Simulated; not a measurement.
**Mending a single-point calculation on Al**

System: Al (C2/m, 2 atoms in the cell).
Method of run 1: DFT, r2SCAN, plane waves, PAW, Ueff = 30 eV on Al f.

The structure derives from a Materials Project entry. Text and figures count atoms from 1; the logs count them from 0 in places.

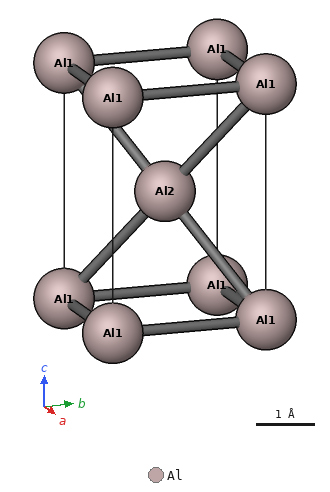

Figure 1. The structure (ball-and-stick view of the reduced cell, seen slightly off an axis; atoms are numbered from 1 in the order of the input).

### Input file, run 1
```yaml
crystal:
  lattice:
    - [4.1772209804, 0.0, 0.0085394285]
    - [0.0, 4.1772297089, 0.0]
    - [-2.0847448077, 0.0, 1.926840523]
  atoms:
    - { symbol: Al, position: [0.0, 0.0, 0.0] }
    - { symbol: Al, position: [0.5, 0.5, 0.0] }
basis:
  ecutwfc: 500
kpoints:
  mp_grid: { grid: [8, 8, 18] }
hamiltonian:
  xc: r2scan
  hubbard: { sites: [{ species: Al, l: f, u_eff: 30.0 }] }
scf:
  occupations: { method: gaussian, width: 0.1 }
  max_iter: 75
output:
  forces: true
  eigenvalues: true
  stress: true
```

Launched with:
```bash
dft run input.yaml --threads 8 --pin off --max-ram 20480MiB --backend cpu --events-out ev --progress --plain --runs-dir out
```

Hardware: 8 threads of Arm Neoverse V2, 24 GiB of memory available, shared host.

### Output (run 1)
```
Error: inconsistent input (hamiltonian.hubbard.sites[].l, hamiltonian.hubbard.sites[].shell): the file of Al doesn't list 4f, and it can't be added: PBE doesn't bind the shell 4f of the free atom, whose level lies at +1.02 eV. Type an atom or ion with it (hamiltonian.pseudopotentials.projection_atoms), take another file or name another shell
```

Q: What should be changed in this input?

A: A setting was made wrong on purpose: a U on a shell that isn't there (`hamiltonian.hubbard`). The program refused the input: “inconsistent input (hamiltonian.hubbard.sites[].l, hamiltonian.hubbard.sites[].shell): the file of Al doesn't list 4f, and it can't be added: PBE doesn't bind the shell 4f of the free atom, whose level lies at +1.02 eV …”

A run of the same system that converges differs from this input as follows (lines with − go, lines with + come):
```diff
-  hubbard: { sites: [{ species: Al, l: f, u_eff: 30.0 }] }
-  max_iter: 75
```

### Output, shortened to warnings, some set-up lines, iterations and results (run 2)
```
Basis set: ecut = 500 eV, 837 PW (Γ), exchange–correlation on 128×128×96 points (64 copies of the dense FFT grid, shifted against one another)
Symmetry: 8 space group operations
k-points: 370 of 1152
Initial density: superposition of atomic densities (neutral atoms: chi_scale 0, normalization atom), corrected by the library's trained network
[...]
SCF iter   1: F=—  HF=-1080.745979 eV  |F-HF|=—  |Δ(HF+E_count)|=         —  Δρ=3.53e-3  dr2=4.76e-3  dr2_τ=7.77e-3  ethr=1.77e-3  ⟨swp⟩=5.1  Hψ=20567  notcnv=0
SCF iter   2: F=—  HF=-1080.761683 eV  |F-HF|=—  |Δ(HF+E_count)|=   1.57e-2  Δρ=2.97e-3  dr2=3.40e-3  dr2_τ=8.94e-6  ethr=7.93e-5  ⟨swp⟩=2.0  Hψ=8061  notcnv=0  defer=74
SCF iter   3: F=—  HF=-1080.761046 eV  |F-HF|=—  |Δ(HF+E_count)|=   6.37e-4  Δρ=2.65e-4  dr2=9.47e-6  dr2_τ=2.23e-6  ethr=5.66e-5  ⟨swp⟩=1.0  Hψ=2516  notcnv=0  defer=74
SCF iter   4: F=—  HF=-1080.761112 eV  |F-HF|=—  |Δ(HF+E_count)|=   6.65e-5  Δρ=1.38e-4  dr2=6.56e-6  dr2_τ=1.34e-7  ethr=1.58e-7  ⟨swp⟩=2.0  Hψ=3652  notcnv=0  defer=74
SCF iter   5: F=-1080.761111 eV  HF=-1080.761111 eV  |F-HF|=5.73e-8  |Δ(HF+E_count)|=   6.99e-7  Δρ=1.29e-5  dr2=2.76e-8  dr2_τ=6.71e-10  ethr=1.09e-7  ⟨swp⟩=2.1  Hψ=3643  …
SCF iter   6: F=-1080.761111 eV  HF=-1080.761111 eV  |F-HF|=2.14e-9  |Δ(HF+E_count)|=   6.02e-8  Δρ=3.97e-6  dr2=4.52e-9  dr2_τ=2.59e-11  ethr=4.60e-10  ⟨swp⟩=2.8  Hψ=9906  …
SCF 1 converged in 6 iterations: F = -1080.761111 eV  dr2 = 4.52e-9
SCF converged after 6 iterations
Free energy (F): -1080.761111 eV
Harris-Foulkes:  -1080.761111 eV  (|F-HF|=2.14e-9)
Internal energy: -1080.757291 eV  (E = F + TS)
E sigma→0 (E₀):  -1080.759201 eV
Entropy (-TS):   -0.003820 eV (-1.910 meV/atom)
Fermi energy:    7.721342 eV
--- Per-component energies (eV) ---
  E_band       = 18.650119
  E_kinetic    = 45.286055
  E_local      = 19.887781  (includes V_loc(G=0)·N_el)
  E_nonlocal   = 19.054439
  E_hartree    = 0.212250
  E_xc         = -73.027290
  E_vxc        = -61.788862  (∫ρ·V_xc dr)
  E_paw        = -946.048213  (= ΣΔE_a)
  E_vpaw       = -6.657405  (= ΣTr[D̂ρ^β])
  E_aug_tail   = -0.000001  (compensation charges beyond the density's cutoff)
  E_vtau       = 2.443601  (kinetic-family band-sum trace: ∫τ·v_τ [+ j·A + Jᵃ·Aᵃ] dr)
  E_ewald      = -146.002095
  E_core_change = -0.120216  (= ΣΔE_core)
  E_smearing   = -0.003820  (= −TS)
  E_closure    = 0.000000  (closes the sum)
  Σ components = -1080.761111   (vs F -1080.761111, Δ=0.00e0)
--- Forces (eV/Å), atoms counted from 1 ---
  atom   1  Al    -0.00000000     0.00000000     0.00000000
  atom   2  Al    -0.00000000     0.00000000     0.00000000
  max |Σ_I F_I| component: 1.97e-31 eV/Å
--- Stress (GPa, compression-positive) ---
       -6.469523       0.000000      -0.016166
        0.000000      -5.948954       0.000000
       -0.016166       0.000000       0.031522
  P = ⅓ Tr σ = -4.1290 GPa (-41.290 kbar)
```

### The two runs side by side

```csv
quantity,run 1,run 2
outcome,refused,converged
free energy per atom (eV),–,−540.3806
gap on the mesh (eV),–,0.00
pressure (GPa),–,−4.13
volume per atom (Å³),–,16.85
largest force (eV/Å),–,0.000
SCF iterations,–,6
irreducible k-points,–,370
plane waves at Γ,–,837
```
